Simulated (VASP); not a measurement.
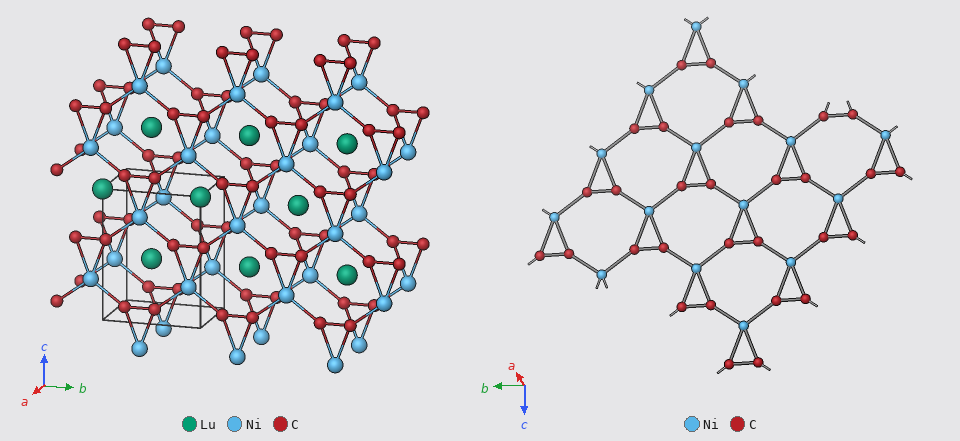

Left: the structure. Right: its underlying net. Nodes are coloured by element. One layer is drawn. Edges to nodes outside the piece are drawn as stubs.

LuNiC₂ (space group Amm2, No. 38). Coordinates: a cell listed in the Materials Project, as set up for an electronic-structure calculation.

Bonds are taken as C–C below 1.5 Å and C–Ni below 2.2 Å; Lu is left out of the net, as the electropositive filling of the structure. Simplification: prune 0- and 1-connected atoms, fold 2-connected ones into links.

The result is a binodal (3,4)-connected, two-periodic (layers) net: C is a 3-connected node; Ni is a 4-connected node, in the ratio 2:1. The layers lie parallel to (100).

```csv
node,links,point symbol,coordination sequence
C,3,3.7^2,3 6 11 14 17 22 23 30
Ni,4,3.7^3.8^2,4 6 12 12 20 18 28 24
```

Time and hardware: the PBE single point behind this (4 atoms in its input) needed 2.7 min of wall time on one MPI rank of Intel Xeon 6975P-C (Granite Rapids). The command was `mpirun -np 1 vasp_std > vasp.out`. The host was shared with other jobs.
